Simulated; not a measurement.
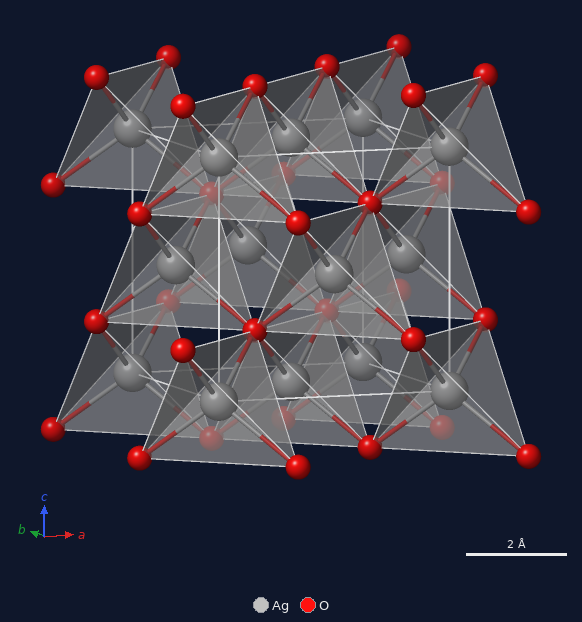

Fig. 1: The input geometry (polyhedral view of the cell 4 times as large as that of the calculation, set on its symmetry axes, seen slightly off an axis; polyhedra are completed across the faces of the cell). An atom can appear more than once, as a periodic image.

**Run report: AgO, geometry relaxation**

AgO (F-43m, 2 atoms in the cell), computed with DFT PBEsol, scalar-relativistic, plane waves, PAW, no spin polarisation.

The structure derives from an entry of the Crystallography Open Database.

What the program printed
```
Engine: dft, aarch64-unknown-linux-gnu
Pseudopotentials: kind: paw
Pseudopotential: Ag, paw, valence charge 19, recommended cutoff 420 eV (normal), Ag.paw
Pseudopotential: O, paw, valence charge 6, recommended cutoff 420 eV (normal), O.paw
Functional definition: PBEsol
  exchange = pbesol_x
  correlation = pbesol_c
Crystal: 2 atoms, lattice volume = 30.289 Å³
Basis set: ecut = 420 eV, 609 PW (Γ), exchange–correlation on 48×48×48 points (8 copies of the dense FFT grid, shifted against one another)
Bands: 17, of which v1, the nominal top of the filled ones, is band 13 counted from 1 (12 counted from 0)
Symmetry: 24 space group operations
Space group: F-43m (ITA 216), of the structure as read, at distance tolerance 3.1e-5 Å
k-points: 104 of 2744 (time reversal used)
Non-local potential: Ag, projectors of the file, l = 0: 3, l = 1: 2, l = 2: 2, l = 3: 1
Non-local potential: O, projectors of the file, l = 0: 2, l = 1: 2, l = 2: 1
PAW form: soft (Blöchl's): semilocal exchange-correlation on the pseudo side does not see the compensation charge
PAW frozen core: Ag, regenerated for the run's functional, and the local potential with it (the file was generated under x = pbe(κ = 0.804, μ = 0.2195149727645171), c = pbe(β = 0.06672455060314922))
PAW frozen core: O, regenerated for the run's functional, and the local potential with it (the file was generated under x = pbe(κ = 0.804, μ = 0.2195149727645171), c = pbe(β = 0.06672455060314922))
PAW one-centre angular grid: Ag, 590 points (default); XC on 64 Gauss nodes
PAW one-centre angular grid: O, 110 points (default); XC on 64 Gauss nodes
Initial density: superposition of atomic densities (neutral atoms: chi_scale 0, normalization atom), corrected by the library's trained network
Initial wavefunctions: pseudopotential atomic-orbital guess
Functional: x = pbesol(κ = 0.804, μ = 0.12345679012345678), c = pbesol(β = 0.046)
SCF iter   1: F=—  HF=-8080.092820 eV  |F-HF|=—  |Δ(HF+E_count)|=         —  Δρ=1.55e-2  dr2=6.30e-2  ethr=1.77e-3  ⟨swp⟩=5.1  Hψ=7722  notcnv=0
preconditioner: auto → LDOS  [metal: Δε(μ)=0.014 eV  Ē_g=13.293 eV  σ=0.100 eV  W_gap=0.08  n_scr=14 (ndim 8)  ℏωp=27.8 eV  f_vac=0.103  D(μ)=2.37/eV (n_scr^D=26)  β→1.0]
SCF iter   2: F=—  HF=-8080.082470 eV  |F-HF|=—  |Δ(HF+E_count)|=   1.04e-2  Δρ=9.54e-3  dr2=1.91e-2  ethr=2.52e-4  ⟨swp⟩=2.1  Hψ=3868  notcnv=0  defer=22
SCF iter   3: F=—  HF=-8080.078657 eV  |F-HF|=—  |Δ(HF+E_count)|=   3.81e-3  Δρ=3.57e-3  dr2=4.43e-3  ethr=7.63e-5  ⟨swp⟩=2.5  Hψ=3032  notcnv=0  defer=22
SCF iter   4: F=—  HF=-8080.078030 eV  |F-HF|=—  |Δ(HF+E_count)|=   6.27e-4  Δρ=1.91e-3  dr2=1.25e-3  ethr=1.77e-5  ⟨swp⟩=1.0  Hψ=1746  notcnv=0  defer=22
SCF iter   5: F=—  HF=-8080.077780 eV  |F-HF|=—  |Δ(HF+E_count)|=   2.50e-4  Δρ=2.42e-4  dr2=2.59e-5  ethr=5.00e-6  ⟨swp⟩=2.0  Hψ=2212  notcnv=0  defer=22
SCF iter   6: F=—  HF=-8080.077800 eV  |F-HF|=—  |Δ(HF+E_count)|=   1.97e-5  Δρ=3.99e-5  dr2=3.85e-7  ethr=1.04e-7  ⟨swp⟩=2.8  Hψ=2585  notcnv=0  defer=22
SCF iter   7: F=-8080.077800 eV  HF=-8080.077800 eV  |F-HF|=1.21e-9  |Δ(HF+E_count)|=   2.09e-8  Δρ=2.28e-6  dr2=8.06e-10  ethr=4.00e-10  ⟨swp⟩=8.5  Hψ=10911  notcnv=0
SCF 1 converged in 7 iterations: F = -8080.077800 eV  dr2 = 8.06e-10
  greatest PAW one-centre occupation: 1.001 electrons in one spin orbital (limit 2), on the Ag atom at site 0 (counted from 0), in its partial waves of l = 0
relax step   1: F+E_penalty+E_count = -8080.07779956 eV  Δ(F+E_penalty+E_count) = +0.000e0 eV  max|allowed force component| = 9.946e-17 eV/Å  Δτ_max = 0.0000 Å  P = +0.096 GPa  Ω = 30.289 Å³  (7 SCF iters, dr2 threshold 1.00e-7 eV, accepted)
Crystal: 2 atoms, lattice volume = 30.310 Å³
Initial density: handed on by an earlier stage of this run
Initial wavefunctions: those handed on with the density
iter 1 solved again at ethr=3.60e-9 eV; its pass at ethr=3.10e-3 eV (dr2=8.99e-7 eV) is discarded
SCF iter   1: F=—  HF=-8080.077718 eV  |F-HF|=—  |Δ(HF+E_count)|=         —  Δρ=6.23e-5  dr2=1.11e-6  ethr=3.60e-9  ⟨swp⟩=2.0  Hψ=9876  notcnv=0
preconditioner: auto → LDOS  [metal: Δε(μ)=0.009 eV  Ē_g=13.344 eV  σ=0.100 eV  W_gap=0.05  n_scr=14 (ndim 8)  ℏωp=27.8 eV  f_vac=0.080  D(μ)=2.40/eV (n_scr^D=26)  β→1.0]
SCF iter   2: F=—  HF=-8080.077747 eV  |F-HF|=—  |Δ(HF+E_count)|=   2.98e-5  Δρ=3.12e-5  dr2=3.85e-7  ethr=3.60e-9  ⟨swp⟩=1.8  Hψ=2506  notcnv=0
SCF iter   3: F=—  HF=-8080.077747 eV  |F-HF|=—  |Δ(HF+E_count)|=   5.59e-8  Δρ=2.07e-5  dr2=1.19e-7  ethr=1.54e-9  ⟨swp⟩=2.0  Hψ=2498  notcnv=0
SCF iter   4: F=-8080.077747 eV  HF=-8080.077747 eV  |F-HF|=1.12e-8  |Δ(HF+E_count)|=   2.16e-8  Δρ=6.76e-6  dr2=1.25e-8  ethr=9.26e-11  ⟨swp⟩=5.0  Hψ=9965  notcnv=0
SCF 2 converged in 4 iterations: F = -8080.077747 eV  dr2 = 1.25e-8
relax step   2: F+E_penalty+E_count = -8080.07774735 eV  Δ(F+E_penalty+E_count) = +5.220e-5 eV  max|allowed force component| = 1.099e-16 eV/Å  Δτ_max = 0.0000 Å  P = +0.018 GPa  Ω = 30.310 Å³  energy of the carried Pulay correction = -5.965e-5 eV  (4 SCF iters, dr2 threshold 2.31e-8 eV, accepted)
Initial wavefunctions: pseudopotential atomic-orbital guess (no wavefunctions were taken with the density)
iter 1 solved again at ethr=3.20e-8 eV; its pass at ethr=3.10e-3 eV (dr2=8.01e-6 eV) is discarded
SCF iter   1: F=—  HF=-8080.077771 eV  |F-HF|=—  |Δ(HF+E_count)|=         —  Δρ=8.09e-6  dr2=1.30e-8  ethr=3.20e-8  ⟨swp⟩=3.0  Hψ=12676  notcnv=0
SCF iter   2: F=—  HF=-8080.077797 eV  |F-HF|=—  |Δ(HF+E_count)|=   2.60e-5  Δρ=4.67e-6  dr2=4.90e-9  ethr=5.21e-11  ⟨swp⟩=2.0  Hψ=3078  notcnv=0
SCF iter   3: F=—  HF=-8080.077797 eV  |F-HF|=—  |Δ(HF+E_count)|=  4.67e-10  Δρ=2.54e-6  dr2=2.27e-9  ethr=1.96e-11  ⟨swp⟩=2.7  Hψ=3158  notcnv=0
SCF iter   4: F=—  HF=-8080.077797 eV  |F-HF|=—  |Δ(HF+E_count)|=  4.01e-10  Δρ=1.53e-6  dr2=6.54e-10  ethr=9.07e-12  ⟨swp⟩=2.0  Hψ=2288  notcnv=0
SCF iter   5: F=—  HF=-8080.077797 eV  |F-HF|=—  |Δ(HF+E_count)|=  6.00e-11  Δρ=7.97e-7  dr2=1.33e-10  ethr=2.62e-12  ⟨swp⟩=1.0  Hψ=1768  notcnv=0
SCF iter   6: F=—  HF=-8080.077797 eV  |F-HF|=—  |Δ(HF+E_count)|=  1.82e-12  Δρ=4.99e-7  dr2=3.27e-11  ethr=1.00e-12  ⟨swp⟩=2.2  Hψ=2428  notcnv=0
SCF iter   7: F=-8080.077797 eV  HF=-8080.077797 eV  |F-HF|=9.09e-13  |Δ(HF+E_count)|=  4.55e-12  Δρ=1.94e-7  dr2=4.87e-12  ethr=1.00e-12  ⟨swp⟩=4.8  Hψ=6259  notcnv=0
SCF 3 converged in 7 iterations: F = -8080.077797 eV  dr2 = 4.87e-12
relax step   3: F+E_penalty+E_count = -8080.07779676 eV  Δ(F+E_penalty+E_count) = -4.940e-5 eV  max|allowed force component| = 8.905e-17 eV/Å  Δτ_max = 0.0000 Å  P = +0.021 GPa  Ω = 30.310 Å³  stress off target by 2.08e-2 GPa  SCF on the basis re-selected at this cell (its energy is not comparable with the rows above)  (7 SCF iters)
```

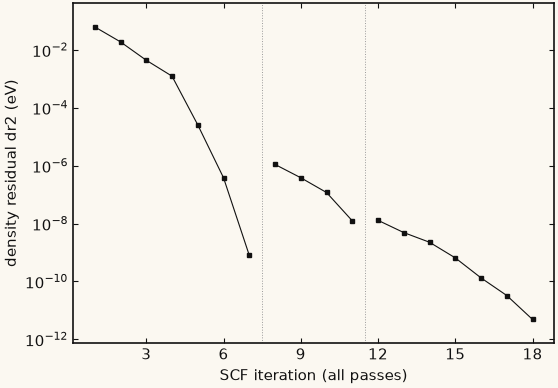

Fig. 2: Convergence of the self-consistent field: density residual dr2 against the SCF iteration. The dotted lines part the SCF passes of the relaxation: geometry steps, rejected trials and re-solves on a re-selected basis. The passes take 7, 4 and 7 iterations.

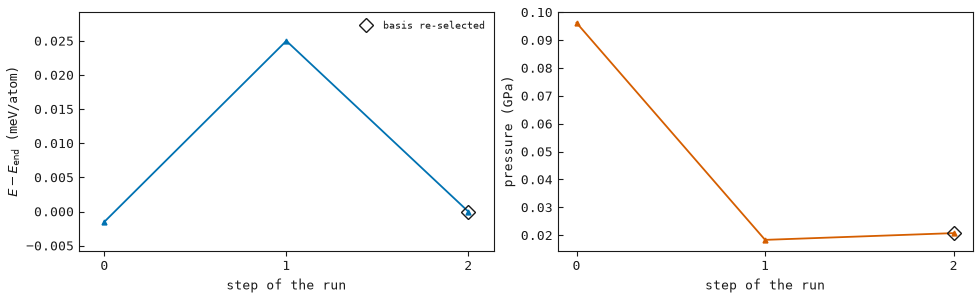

Fig. 3: Progress of the relaxation, step by step (the first geometry is step 0 here and step 1 in the log). The atoms keep their places relative to the cell (all moves are under 0.005 Å). Cell: a = b = c 4.948 → 4.949 Å (0.0 %). Volume +0.1 %. The space group stays F-43m (No. 216). The energy rises by next to nothing (0.0 meV per atom) in 1 geometry step. All forces vanish by symmetry, so only the cell relaxes. The pressure goes from 0.10 to 0.02 GPa. A last SCF at the same geometry on a re-selected plane-wave basis shifts the energy by next to nothing (0.0 meV per atom).

```
basis re-selected at this cell: Δ(F+E_penalty+E_count) = -4.940e-5 eV, ΔP = +0.002 GPa vs the last step (what re-selecting the basis moved, of the pressure what is left beyond the Pulay correction that the steps carried, after the strain that the cell walked since its last selection, with what the two solves' SCF thresholds leave and, on support functions, any second-order correction that the steps lacked; it is no measure of the basis error at this ecutwfc). This SCF's stress stands 2.08e-2 GPa from its target on what of the cell is left free (relax.cell.stress_tol is 5.00e-2 GPa) and its largest allowed force component is 8.90e-17 eV/Å (relax.f_tol is 5.00e-3 eV/Å): within both
SCF converged after 7 iterations
Free energy (F): -8080.077797 eV
Harris-Foulkes:  -8080.077797 eV  (|F-HF|=9.09e-13)
Internal energy: -8080.065778 eV  (E = F + TS)
E sigma→0 (E₀):  -8080.071787 eV
Entropy (-TS):   -0.012019 eV (-6.010 meV/atom)
Fermi energy:    9.584199 eV
--- Per-component energies (eV) ---
  E_band       = -349.791968
  E_kinetic    = 696.417058
  E_local      = -3102.699735  (includes V_loc(G=0)·N_el)
  E_nonlocal   = 132.931163
  E_hartree    = 1346.362606
  E_xc         = -253.694514
  E_vxc        = -324.081868  (∫ρ·V_xc dr)
  E_paw        = -3985.923219  (= ΣΔE_a)
  E_vpaw       = -445.086381  (= ΣTr[D̂ρ^β])
  E_aug_tail   = 0.002588  (compensation charges beyond the density's cutoff)
  E_ewald      = -2913.819752
  E_core_change = 0.358027  (= ΣΔE_core)
  E_smearing   = -0.012019  (= −TS)
  E_closure    = 0.000000  (closes the sum)
  Σ components = -8080.077797   (vs F -8080.077797, Δ=0.00e0)
--- Forces (eV/Å), atoms counted from 1 ---
  atom   1  Ag     0.00000000     0.00000000    -0.00000000
  atom   2  O     -0.00000000     0.00000000     0.00000000
  max |Σ_I F_I| component: 9.95e-17 eV/Å
--- Stress (GPa, compression-positive) ---
        0.020760       0.000000       0.000000
        0.000000       0.020760       0.000000
        0.000000      -0.000000       0.020760
  P = ⅓ Tr σ = 0.0208 GPa (0.208 kbar)
--- Band table (eV; the first three rows and the last of 104) ---
  k-point 0: bands = ["-81.1915", "-44.6955", "-44.6955", "-44.6955", "-8.2254", "4.1247", "4.1247", "4.1247", "6.5972", "6.5972", "9.8622", "10.4032", "10.4032", "10.4032", "23.2404", "23.2404", "23.2404"]
  k-point 1: bands = ["-81.1915", "-44.6963", "-44.6956", "-44.6956", "-8.2097", "4.1105", "4.1475", "4.1475", "6.5906", "6.5906", "9.7729", "10.3733", "10.3733", "10.5484", "22.6569", "23.2805", "23.2805"]
  k-point 2: bands = ["-81.1914", "-44.6986", "-44.6960", "-44.6960", "-8.1658", "4.0897", "4.2097", "4.2097", "6.5781", "6.5781", "9.4686", "10.2838", "10.2838", "11.0023", "21.4118", "23.3679", "23.3679"]
  k-point 103: bands = ["-81.1904", "-44.7087", "-44.7054", "-44.7020", "-7.8223", "4.3078", "5.2134", "5.2980", "6.5626", "7.0800", "7.2842", "7.4897", "8.9487", "16.9524", "18.1734", "19.5199", "20.2069"]
--- Relaxed structure (2 steps of the walk, 2 accepted, 1 SCFs on fresh bases) ---
  F+E_penalty+E_count = -8080.07779676 eV   max|allowed force component| = 8.905e-17 eV/Å   (the final SCF, on the basis selected at the relaxed cell)
  cell:  # Å, volume = 30.3096 Å³
    - [-1.9107645123358462e-34, 2.4746679634891016, 2.4746679634891016]
    - [2.4746679634891016, -1.2356277179771804e-33, 2.4746679634891016]
    - [2.4746679634891016, 2.4746679634891016, -9.935975464146399e-34]
  atoms:
    - { symbol: Ag, position: [-2.4245086423813936e-34, 2.0515073127842562e-34, 2.619118031736422e-34] }
    - { symbol: O, position: [0.75, 0.75, 0.75] }
```

Trajectory as extended XYZ (Å, eV, eV/Å), 3 frames, from step=1 to step=3
```
2
Lattice="0.0000 2.4741 2.4741 2.4741 0.0000 2.4741 2.4741 2.4741 0.0000" Properties=species:S:1:pos:R:3:forces:R:3 step=1 energy=-8080.07780 pressure_GPa=0.10
Ag    0.0000    0.0000    0.0000    0.0000   0.0000   0.0000
O     3.7111    3.7111    3.7111    0.0000   0.0000   0.0000
2
Lattice="0.0000 2.4747 2.4747 2.4747 0.0000 2.4747 2.4747 2.4747 0.0000" Properties=species:S:1:pos:R:3:forces:R:3 step=2 energy=-8080.07775 pressure_GPa=0.02
Ag    0.0000    0.0000    0.0000    0.0000   0.0000   0.0000
O     3.7120    3.7120    3.7120    0.0000   0.0000   0.0000
2
Lattice="0.0000 2.4747 2.4747 2.4747 0.0000 2.4747 2.4747 2.4747 0.0000" Properties=species:S:1:pos:R:3:forces:R:3 step=3 energy=-8080.07780 pressure_GPa=0.02
Ag    0.0000    0.0000    0.0000    0.0000   0.0000   0.0000
O     3.7120    3.7120    3.7120    0.0000   0.0000   0.0000
```

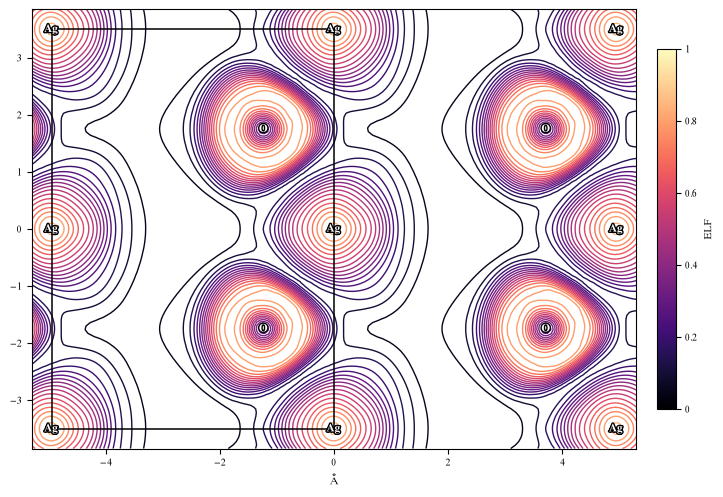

Fig. 4: ELF on the (110) plane of the conventional cell. The section cuts through Ag and O sites. Ag–O (2.14 Å): the ELF peaks at about 0.80 in the valence shell of O, 0.6 Å from its nucleus, and drops to about 0.15 between the two atoms; a polar contact without a shared pair, in a metal. The strong features right at Ag lie inside the PAW spheres (semicore, d or f shells) and say nothing about bonding. In a PAW calculation such maps are meaningful between the atoms, not at the nuclei.

This output came from the following input.

Input
```yaml
crystal:
  lattice:
    - [0.0, 2.4740968958, 2.4740968958]
    - [2.4740968958, 0.0, 2.4740968958]
    - [2.4740968958, 2.4740968958, 0.0]
  atoms:
    - { symbol: Ag, position: [0.0, 0.0, 0.0] }
    - { symbol: O, position: [0.75, 0.75, 0.75] }
basis:
  ecutwfc: 420
kpoints:
  mp_grid: { grid: [14, 14, 14] }
hamiltonian:
  xc: pbesol
scf:
  occupations: { method: gaussian, width: 0.1 }
output:
  forces: true
  stress: true
  eigenvalues: true
  write_density: true
  write_potential: true
  elf: true
  volumetric_format: npy
relax:
  adjacent_minimum: "off"
  f_tol: 0.005
  max_steps: 80
  cell: { stress_tol: 0.05 }
```

Run as:
```bash
dft run input.yaml --threads 1 --pin off --max-ram 3072MiB --backend cpu --events-out ev --progress --plain --runs-dir out
```

Results in brief

```tsv
quantity	value
outcome	converged
space group (tolerance 0.01 Å)	F-43m (216)
electrons treated	25
free energy	−8080.0778 eV
Fermi energy	9.584 eV
gap on the k-point mesh	none (metallic)
pressure	0.02 GPa
final volume	30.31 Å³
largest force (length of the vector) at the end	under 0.001 eV/Å
final cell	a = 3.500 Å, b = 3.500 Å, c = 3.500 Å, α = 60.00°, β = 60.00°, γ = 60.00°
hardware	1 thread of Arm Neoverse V2, 24 GiB of memory available, shared host
wall time	12 s
peak memory	0.35 GiB
```

The cell holds an odd number of electrons but the run has no spin polarisation.
